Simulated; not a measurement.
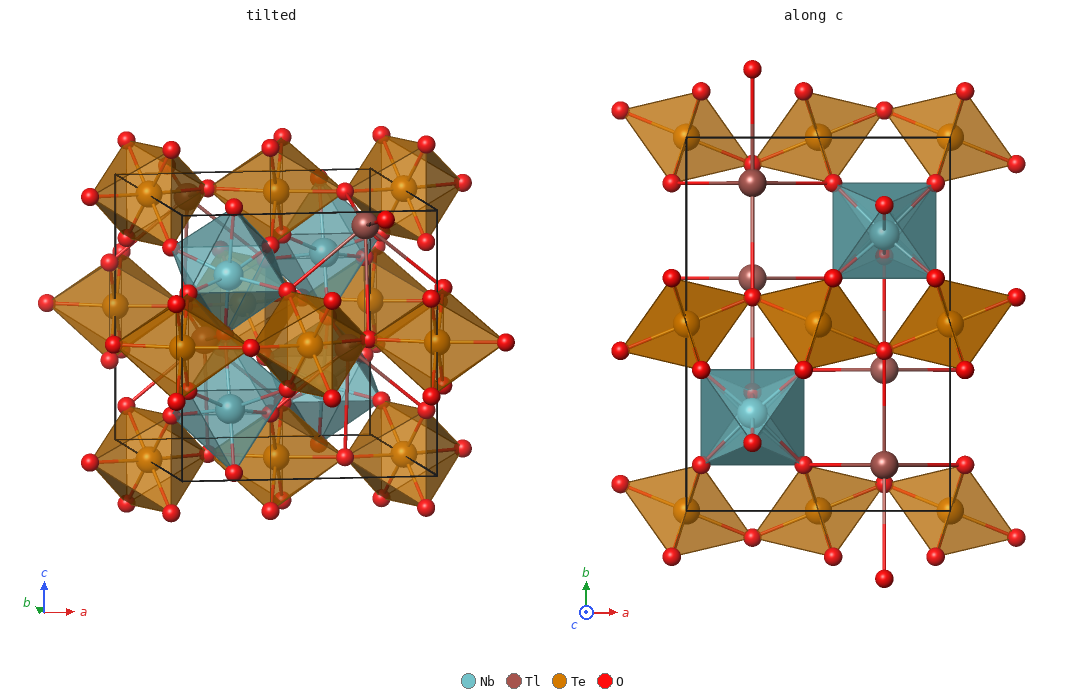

We look at a polyhedral model of the crystal slightly off an axis and along the c axis. The wireframe shows the conventional unit cell. Some atoms of the next cells are drawn as well.

NbTlTeO6, space group Ima2 (No. 46), a = 7.217 Å, b = 10.220 Å, c = 7.446 Å, α = 90.00°, β = 90.00°, γ = 90.00°. The initial geometry was a structure listed in the Materials Project. Earlier steps of the study may have refined or changed the cell and positions. The program was used for an electronic-structure calculation on it.

This one geometry was computed with an electronic-structure code (DFT, plane waves, PAW) at five levels of theory: PBE, PBE with spin-orbit coupling, PBE0, r2SCAN and HSE06. It was relaxed beforehand with r2SCAN.

Which level gives the highest pressure at this volume, and what does that say about its equilibrium volume?

Highest: PBE (5.0 GPa) and PBE with spin-orbit coupling (5.0 GPa), which points to the largest equilibrium volume. Lowest, with the smallest volume: PBE0 (-1.7 GPa) and HSE06 (-1.6 GPa). Levels within 0.5 GPa of each other can't be told apart.

How does the band gap change with the level of theory?

PBE: a gap of 2.65 eV, indirect; PBE with spin-orbit coupling: a gap of 2.65 eV, indirect; r2SCAN: a gap of 3.14 eV, indirect; HSE06: a gap of 4.14 eV, indirect; PBE0: a gap of 4.88 eV, indirect.

Collect the results in a table.

| level | cutoff (eV) | k-mesh of the run's cell | gap (eV) | pressure (GPa) |
| --- | --- | --- | --- | --- |
| PBE | 420 | 6×6×6 | 2.65 | 5.0 |
| PBE with spin-orbit coupling | 420 | 6×6×6 | 2.65 | 5.0 |
| PBE0 | 420 | 4×4×4 | 4.88 | -1.7 |
| r2SCAN | 500 | 6×6×6 | 3.14 | 0.0 |
| HSE06 | 420 | 4×4×4 | 4.14 | -1.6 |

Gaps are taken on the k-mesh, the band path or extra points of each run.

Time and hardware: 5 timed runs behind this (inputs of 18 atoms) took 4.1 s to 3.2 min of wall time each (median 11 s), on one NVIDIA H100 GPU, with 4 threads of AMD EPYC 7R13 (Zen 3). Among them: PBE band structure, 4.1 s; r2SCAN single point, 5.3 s; HSE06 single point, 2.5 min; PBE0 single point, 3.2 min. The times give a sense of scale, and aren't a controlled comparison. The hosts were shared, and the program was a development build.
